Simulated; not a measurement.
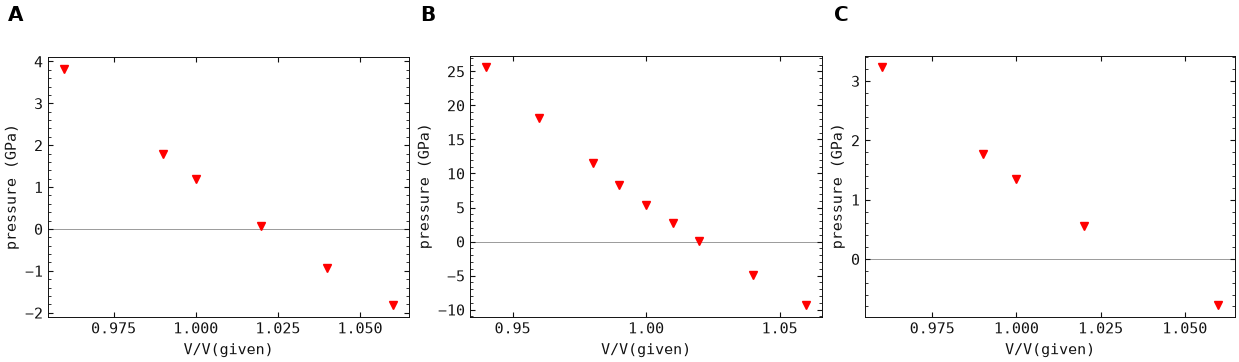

Each panel shows the pressure against V/V(given) for one of these solids: CdS, F-43m (No. 216), 25.5 Å³/atom; CuI, Cmcm (No. 63), 29.8 Å³/atom; HfN, Fm-3m (No. 225), 11.5 Å³/atom.

How it was computed, with an electronic-structure code: periodic Kohn-Sham DFT of a crystal at fixed atoms, scaled to the stated factor times the given cell; pressure positive in compression, energy less spherical unpolarised free atoms. Level: PBE.

**Which panel belongs to which solid?**

A is CdS (pressure from −1.818 GPa to 3.819 GPa); B is HfN (pressure from −9.3 GPa to 25.6 GPa); C is CuI (pressure from −0.775 GPa to 3.227 GPa).

For CuI, limits of the calculation: field gradient without spin-orbit coupling on heavy atoms; no spin-orbit coupling on heavy atoms; the atomic fractions, and in a volume scan the shape, are frozen while scaling, which makes layered, chain and framework solids too stiff.

For HfN, limits of the calculation: no spin-orbit coupling on heavy atoms.

Timing: 20 timed runs behind this (inputs of 2 to 4 atoms) took 2 to 51 s of wall time each (median 5.3 s), on one thread of various Intel Xeon processors. The hosts were shared, so the times are rough. The program was a development build.
